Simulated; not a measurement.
Run report: GaN, single-point calculation

The run: single-point calculation of GaN (Cmm2, 8 atoms in the cell). Method and program: DFT, LDA, plane waves, PAW, no spin polarisation.

The structure derives from a Materials Project entry. Some settings of this run were made unusual or wrong on purpose.

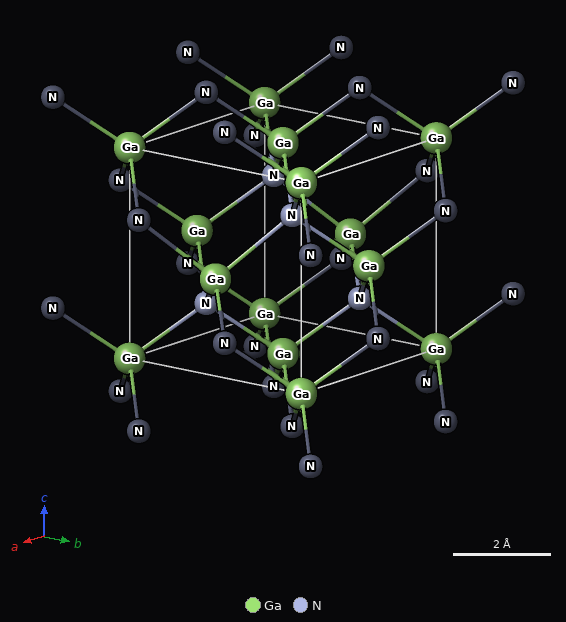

Fig. 1: The input geometry (ball-and-stick view of the cell of the calculation, seen at an oblique angle; neighbours outside the cell are drawn fainter). An atom can appear more than once, as a periodic image.

Outcome:

```tsv
quantity	value
outcome	converged
space group (tolerance 0.01 Å)	Cmm2 (35)
electrons treated	72
free energy	−16327.9946 eV
Fermi energy	10.179 eV
gap on the k-point mesh	1.57 eV
pressure	−5.50 GPa
largest force (length of the vector)	3.009 eV/Å
hardware	2 threads of AMD EPYC (Zen 5), 32 GiB of memory available, shared host
wall time	3.6 s (CPU time 7.1 s)
peak memory	0.48 GiB
```

Remarks:

The input was spoiled on purpose: a mesh that breaks the symmetry (`kpoints.mp_grid.grid`). It hardly changed the energy here: the run converged to that of the sound run within 1 meV per atom. The program warns: the k-point mesh lowers the symmetry that the run can use.

Input:
```yaml
crystal:
  lattice:
    - [4.507001215, 0.0, 0.0]
    - [0.0, -4.507001215, 0.0]
    - [0.0, 0.0, -4.507001215]
  atoms:
    - { symbol: Ga, position: [0.0, 0.5, 0.4600621363] }
    - { symbol: Ga, position: [0.5, 0.0, 0.5] }
    - { symbol: Ga, position: [0.5, 0.5, 0.0] }
    - { symbol: Ga, position: [0.0, 0.0, 0.0] }
    - { symbol: "N", position: [0.75, 0.75, 0.75] }
    - { symbol: "N", position: [0.25, 0.25, 0.75] }
    - { symbol: "N", position: [0.25, 0.75, 0.25] }
    - { symbol: "N", position: [0.75, 0.25, 0.25] }
basis:
  ecutwfc: 420
kpoints:
  mp_grid: { grid: [6, 5, 7] }
hamiltonian:
  xc: lda
scf:
  occupations: { method: gaussian, width: 0.05 }
  max_iter: 80
output:
  forces: true
  eigenvalues: true
  stress: true
```

Command:
```bash
dft run input.yaml --threads 2 --pin off --max-ram 5120MiB --backend cpu --events-out ev --progress --plain --runs-dir out
```

Log:
```
Warning: crystal.symmetry: narrowed to the stabiliser of the k-point mesh — unitary ops 4 → 2; excluded 2 operations that carry a point of the 6×5×7 mesh (shift [0, 0, 0]) off the mesh (the run samples exactly the mesh kpoints.mp_grid names, as under crystal.symmetry.detect: false, and its converged state has the mesh's symmetry, not the crystal's; ε∞, the Born charges and the force constants of a linear response (`dielectric:` by the response, `phonons.method: dfpt`) are averaged over those of the crystal's operations that the state keeps within a tolerance, where `mesh_tensors`, `unaveraged_element` or `gamma_mean_max_change_ev_ang2` stands beside them; a row that `dielectric.field_direction` solves alone is averaged likewise, with nothing beside; a Γ-centred mesh of equal divisions is mapped onto itself by every operation and keeps the whole group, as does a half-shifted one under kpoints.further_shifts: images)
Engine: dft, x86_64-unknown-linux-gnu
Pseudopotentials: kind: paw
Pseudopotential: Ga, paw, valence charge 13, recommended cutoff 420 eV (normal), Ga.paw
Pseudopotential: N, paw, valence charge 5, recommended cutoff 420 eV (normal), N.paw
Functional definition: SPW92
  exchange = slater_x
  correlation = pw_c
Crystal: 8 atoms, lattice volume = 91.551 Å³
Basis set: ecut = 420 eV, 1791 PW (Γ)
Bands: 44, of which v1, the nominal top of the filled ones, is band 36 counted from 1 (35 counted from 0)
Symmetry: 2 space group operations
k-points: 64 of 210 (time reversal used)
Non-local potential: Ga, projectors of the file, l = 0: 2, l = 1: 2, l = 2: 3, l = 3: 1
Non-local potential: N, projectors of the file, l = 0: 2, l = 1: 2, l = 2: 1
PAW form: soft (Blöchl's): semilocal exchange-correlation on the pseudo side does not see the compensation charge
PAW frozen core: Ga, regenerated for the run's functional, and the local potential with it (the file was generated under x = pbe(κ = 0.804, μ = 0.2195149727645171), c = pbe(β = 0.06672455060314922))
PAW frozen core: N, regenerated for the run's functional, and the local potential with it (the file was generated under x = pbe(κ = 0.804, μ = 0.2195149727645171), c = pbe(β = 0.06672455060314922))
PAW one-centre angular grid: Ga, 590 points (default); XC on 64 Gauss nodes
PAW one-centre angular grid: N, 110 points (default); XC on 64 Gauss nodes
Initial density: superposition of atomic densities (neutral atoms: chi_scale 0, normalization atom), corrected by the library's trained network
Initial wavefunctions: pseudopotential atomic-orbital guess
Functional: x = slater, c = lda
SCF iter   1: F=—  HF=-16328.039726 eV  |F-HF|=—  |Δ(HF+E_count)|=         —  Δρ=1.32e-2  dr2=1.52e-1  ethr=1.77e-3  ⟨swp⟩=6.4  Hψ=10340  notcnv=0
preconditioner: auto → Resta (q_TF=auto, 2.621 Å⁻¹)  ε∞=5.0  [insulator: Δε(μ)=1.466 eV  Ē_g=16.419 eV  σ=0.050 eV  W_gap=1.00  n_scr=26 (ndim 8)  ℏωp=32.9 eV  f_vac=0.001  D(μ)=0.00/eV (n_scr^D=0)  ε∞_Penn≈5.0]
SCF iter   2: F=—  HF=-16327.996841 eV  |F-HF|=—  |Δ(HF+E_count)|=   4.29e-2  Δρ=3.58e-3  dr2=6.44e-3  ethr=2.11e-4  ⟨swp⟩=2.0  Hψ=4239  notcnv=0  defer=235
SCF iter   3: F=—  HF=-16327.994984 eV  |F-HF|=—  |Δ(HF+E_count)|=   1.86e-3  Δρ=1.61e-3  dr2=1.21e-3  ethr=8.94e-6  ⟨swp⟩=1.8  Hψ=2725  notcnv=0  defer=171
automatic band count: iteration 3 solves 43 bands in place of 44: the levels show a gap, and the empty bands left out lie too high to hold charge; the band table lists the bands solved (type scf.n_extra_bands for more)
SCF iter   4: F=—  HF=-16327.994578 eV  |F-HF|=—  |Δ(HF+E_count)|=   4.06e-4  Δρ=2.36e-4  dr2=4.78e-5  ethr=1.68e-6  ⟨swp⟩=2.0  Hψ=3306  notcnv=0  defer=171
SCF iter   5: F=—  HF=-16327.994569 eV  |F-HF|=—  |Δ(HF+E_count)|=   8.13e-6  Δρ=9.92e-5  dr2=6.53e-6  ethr=6.64e-8  ⟨swp⟩=3.0  Hψ=5190  notcnv=0  defer=171
SCF iter   6: F=—  HF=-16327.994569 eV  |F-HF|=—  |Δ(HF+E_count)|=   5.56e-8  Δρ=1.98e-5  dr2=4.44e-7  ethr=9.06e-9  ⟨swp⟩=2.8  Hψ=4668  notcnv=0  defer=171
SCF iter   7: F=—  HF=-16327.994569 eV  |F-HF|=—  |Δ(HF+E_count)|=   4.54e-8  Δρ=1.07e-5  dr2=7.83e-8  ethr=1.39e-10  ⟨swp⟩=8.7  Hψ=11549  notcnv=0
SCF iter   8: F=-16327.994569 eV  HF=-16327.994569 eV  |F-HF|=1.26e-10  |Δ(HF+E_count)|=   6.55e-8  Δρ=1.87e-6  dr2=2.96e-9  ethr=1.09e-10  ⟨swp⟩=4.0  Hψ=9929  notcnv=0
SCF 1 converged in 8 iterations: F = -16327.994569 eV  dr2 = 2.96e-9
  greatest PAW one-centre occupation: 0.996 electrons in one spin orbital (limit 2), on the Ga atom at site 0 (counted from 0), in its partial waves of l = 2
```

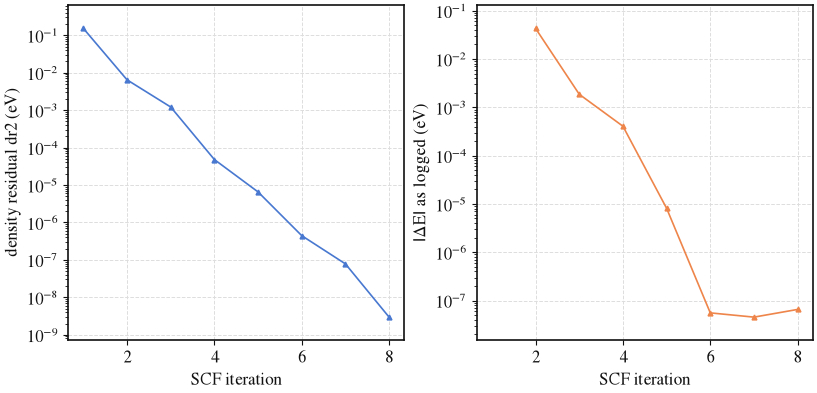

Fig. 2: Convergence of the self-consistent field: density residual dr2 and size of the energy change against the SCF iteration. The residual falls at every step.

```
SCF converged after 8 iterations
Free energy (F): -16327.994569 eV
Harris-Foulkes:  -16327.994569 eV  (|F-HF|=1.26e-10)
Internal energy: -16327.994569 eV  (E = F + TS)
E sigma→0 (E₀):  -16327.994569 eV
Fermi energy:    10.178943 eV
--- Per-component energies (eV) ---
  E_band       = -53.850538
  E_kinetic    = 986.374015
  E_local      = -7827.656414  (includes V_loc(G=0)·N_el)
  E_nonlocal   = 1909.858685
  E_hartree    = 3588.381899
  E_xc         = -510.878112
  E_vxc        = -536.187648  (∫ρ·V_xc dr)
  E_paw        = -8139.688556  (= ΣΔE_a)
  E_vpaw       = -1763.002565  (= ΣTr[D̂ρ^β])
  E_aug_tail   = 0.000270  (compensation charges beyond the density's cutoff)
  E_ewald      = -6341.620453
  E_core_change = 7.234096  (= ΣΔE_core)
  E_smearing   = -0.000000  (= −TS)
  E_closure    = -0.000000  (closes the sum)
  Σ components = -16327.994569   (vs F -16327.994569, Δ=0.00e0)
--- Forces (eV/Å), atoms counted from 1 ---
  atom   1  Ga     0.00000000     0.00000000    -3.00880511
  atom   2  Ga     0.00000000     0.00000000    -0.56189726
  atom   3  Ga     0.00000000     0.00000000     0.76055782
  atom   4  Ga     0.00000000     0.00000000     0.76058048
  atom   5  N      0.23053620     0.23053561     0.41483794
  atom   6  N     -0.23053620    -0.23053561     0.41483794
  atom   7  N      0.53259414    -0.53255608     0.60994649
  atom   8  N     -0.53259414     0.53255608     0.60994649
  max |Σ_I F_I| component: 4.80e-6 eV/Å
--- Stress (GPa, compression-positive) ---
       -4.988318      -2.333231       0.000000
       -2.333231      -4.989729       0.000000
        0.000000       0.000000      -6.533955
  P = ⅓ Tr σ = -5.5040 GPa (-55.040 kbar)
--- Band table (eV; the first three rows and the last of 64) ---
  k-point 0: bands = ["-6.6526", "-5.8099", "-5.5200", "-5.3658", "-4.3549", "-4.3377", "-4.3261", "-4.2707", "-4.2693", "-4.2309", "-4.0505", "-4.0490", "-4.0442", "-4.0291", "-4.0194", "-4.0124", "-4.0107", "-4.0094", "-3.9443", "-3.9402", "-3.9245", "-2.1955", "-2.1005", "-2.0470", "2.9961", "3.0510", "3.1038", "6.3378", "6.4663", "6.5479", "6.5568", "6.6201", "6.7555", "9.2093", "9.2993", "9.3919", "10.9660", "12.0903", "12.5777", "12.9358", "15.6425", "15.7600", "15.7612"]
  k-point 1: bands = ["-6.5878", "-5.8097", "-5.5242", "-5.3630", "-4.3424", "-4.3198", "-4.3141", "-4.2611", "-4.2586", "-4.2203", "-4.0715", "-4.0647", "-4.0514", "-4.0348", "-4.0280", "-4.0268", "-4.0218", "-4.0088", "-3.9516", "-3.9440", "-3.9305", "-2.3638", "-2.1471", "-1.9862", "3.0643", "3.1138", "3.4422", "6.1824", "6.3745", "6.4381", "6.4755", "6.5537", "6.6899", "8.6329", "9.0486", "9.2268", "11.6400", "12.5747", "12.7797", "13.3478", "15.7954", "15.9787", "16.0607"]
  k-point 2: bands = ["-6.4245", "-5.8092", "-5.5402", "-5.3564", "-4.3075", "-4.2815", "-4.2631", "-4.2382", "-4.2292", "-4.1896", "-4.1312", "-4.1047", "-4.0842", "-4.0730", "-4.0566", "-4.0213", "-4.0146", "-4.0024", "-3.9699", "-3.9555", "-3.9450", "-2.9445", "-2.0398", "-1.8513", "3.2230", "3.2785", "4.2784", "5.8313", "5.9615", "6.0125", "6.0287", "6.8509", "6.9840", "7.5413", "8.6303", "8.7979", "12.6767", "13.3312", "13.7211", "14.3690", "15.9754", "16.6620", "16.7669"]
  k-point 63: bands = ["-6.0236", "-5.9727", "-5.4794", "-5.4627", "-4.2920", "-4.2706", "-4.2693", "-4.2487", "-4.2419", "-4.2228", "-4.2203", "-4.2135", "-4.0172", "-4.0028", "-3.9768", "-3.9705", "-3.9654", "-3.9642", "-3.9602", "-3.9536", "-2.7514", "-2.7335", "-2.5527", "-2.5182", "1.9905", "2.1579", "2.5056", "2.6826", "7.6673", "7.8350", "8.0320", "8.1306", "8.2039", "8.3592", "8.4079", "8.6156", "13.8510", "13.9401", "14.1373", "14.1988", "17.2098", "17.3600", "17.8546"]
```
